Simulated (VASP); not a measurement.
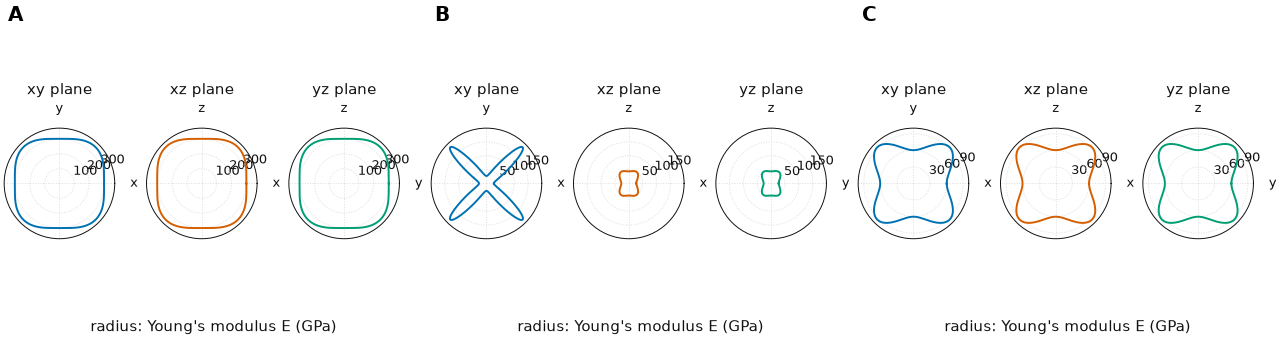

Each panel shows the Young's modulus as a function of direction in the xy, xz and yz planes for one of these solids: InP, F-43m (No. 216), 24.7 Å³/atom; MgO, Fm-3m (No. 225), 8.9 Å³/atom; SnO, P4/nmm (No. 129), 16.5 Å³/atom.

How it was computed, with VASP 6.6.1: plane-wave DFT, no spin polarisation; elastic constants in Voigt order on the axes of the given cell. Level: LDA.

**Which panel belongs to which solid?**

A is MgO (E along x, y, z: 301, 301, 301 GPa); B is SnO (E along x, y, z: 26.9, 26.9, 43.5 GPa); C is InP (E along x, y, z: 60.2, 60.2, 60.2 GPa).

Run times: 3 timed runs behind this (LDA elastic-constant; inputs of 2 to 4 atoms) took 2.3 to 21 min of wall time each, on one MPI rank of AMD EPYC 7571 or Intel Xeon 6975P-C (Granite Rapids). The hosts were shared, so the times are rough.
